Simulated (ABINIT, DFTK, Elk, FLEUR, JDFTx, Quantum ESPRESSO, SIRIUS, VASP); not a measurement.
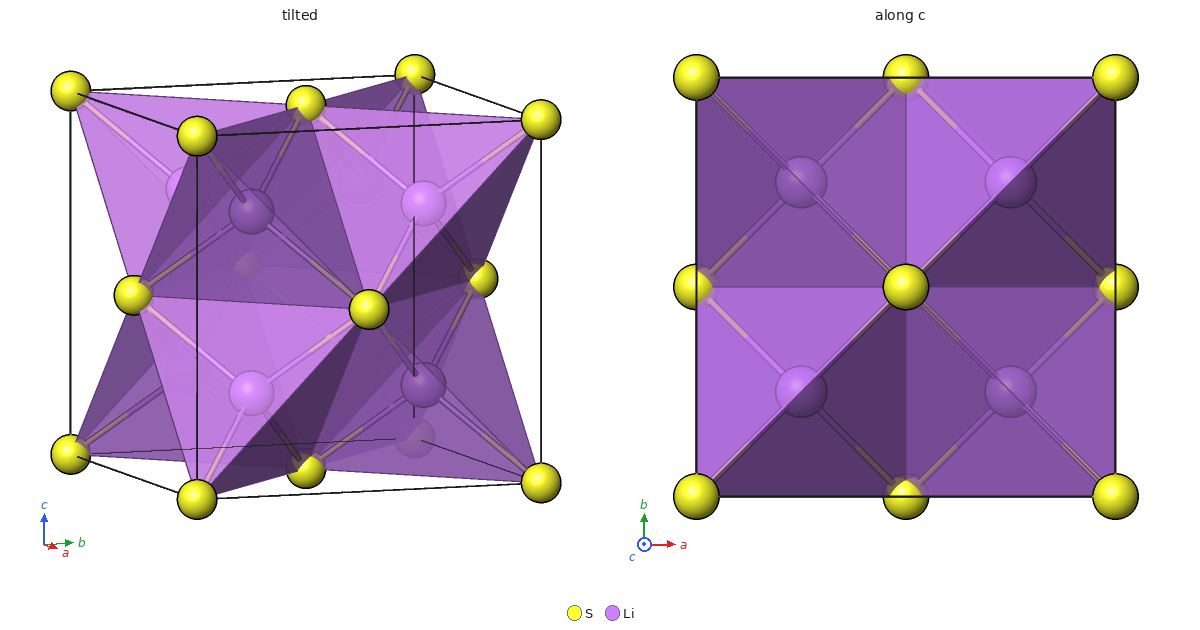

Li₂S, antifluorite, space group Fm-3m (No. 225), a = 5.689 Å, b = 5.689 Å, c = 5.689 Å, α = 90.00°, β = 90.00°, γ = 90.00° (15.34 Å³/atom). A polyhedral rendering, viewed slightly off an axis and along the c axis. Thin lines show the conventional unit cell, with boundary atoms drawn in all their periodic places. The cell is a structure as deposited in the Crystallography Open Database.

The cell was scaled uniformly, at fixed shape and fractional positions, in eight programs or potential sets. Alike in all runs: functional PBE; k mesh 8 × 8 × 8 on the run's cell of 3 atoms; occupations fermi-dirac, width 0.05 eV; no spin polarisation; no spin-orbit coupling.

Energies from SIRIUS (PseudoDojo 0.4.1 standard):

| volume (Å³/atom) | E − E(lowest point) (meV/atom) |
| --- | --- |
| 14.423 | 10.14 |
| 14.730 | 4.86 |
| 15.037 | 1.54 |
| 15.344 | 0.00 |
| 15.650 | 0.07 |
| 15.957 | 1.61 |
| 16.264 | 4.47 |

### What equilibrium volume and bulk modulus do these points give?

V0 = 15.48 Å³/atom (a0 = 5.706 Å), B0 = 40.7 GPa and B0′ = 3.9. V0 lies 0.9 % above the volume of the cell as given.

The same fit in all programs:

| program | V0 (Å³/atom) | a0 (Å) | B0 (GPa) | B0′ |
| --- | --- | --- | --- | --- |
| SIRIUS (PseudoDojo 0.4.1 standard) | 15.48 | 5.706 | 40.7 | 3.9 |
| JDFTx (PseudoDojo 0.5 standard) | 15.48 | 5.706 | 40.7 | 3.9 |
| FLEUR (all-electron) | 15.48 | 5.706 | 40.6 | 3.9 |
| Elk (all-electron) | 15.48 | 5.706 | 40.6 | 3.9 |
| DFTK (PseudoDojo 0.4.1 standard) | ? | ? | ? | ? |
| VASP (PBE potentials, release 64 S, Li_sv) | 15.49 | 5.707 | 40.7 | 3.9 |
| Quantum ESPRESSO (SSSP 1.3 efficiency) | 15.48 | 5.705 | 40.6 | 3.9 |
| ABINIT (JTH PAW PBE v2.0) | 15.52 | 5.711 | 40.0 | 4.6 |

### What does DFTK (PseudoDojo 0.4.1 standard) give?

V0 = 15.48 Å³/atom, a0 = 5.706 Å, B0 = 40.7 GPa and B0′ = 3.9. The other rows span 15.48 to 15.52 Å³/atom and 40.0 to 40.7 GPa.

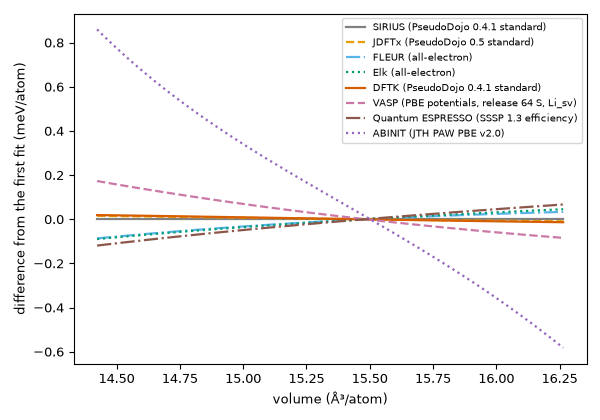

Each fitted curve, counted from its own minimum, less that of SIRIUS (PseudoDojo 0.4.1 standard). With one functional throughout, the spread comes from potentials, basis sets and numerical settings; B0′ is uncertain by a few tenths over so narrow a range. That of ABINIT (JTH PAW PBE v2.0) lies further off, for reasons not traced.

Wall-clock times with 3 atoms in the input: PBE equation of state in Quantum ESPRESSO, 2.1 min on one thread. The hosts were shared with other jobs. The version of Quantum ESPRESSO was 7.5.
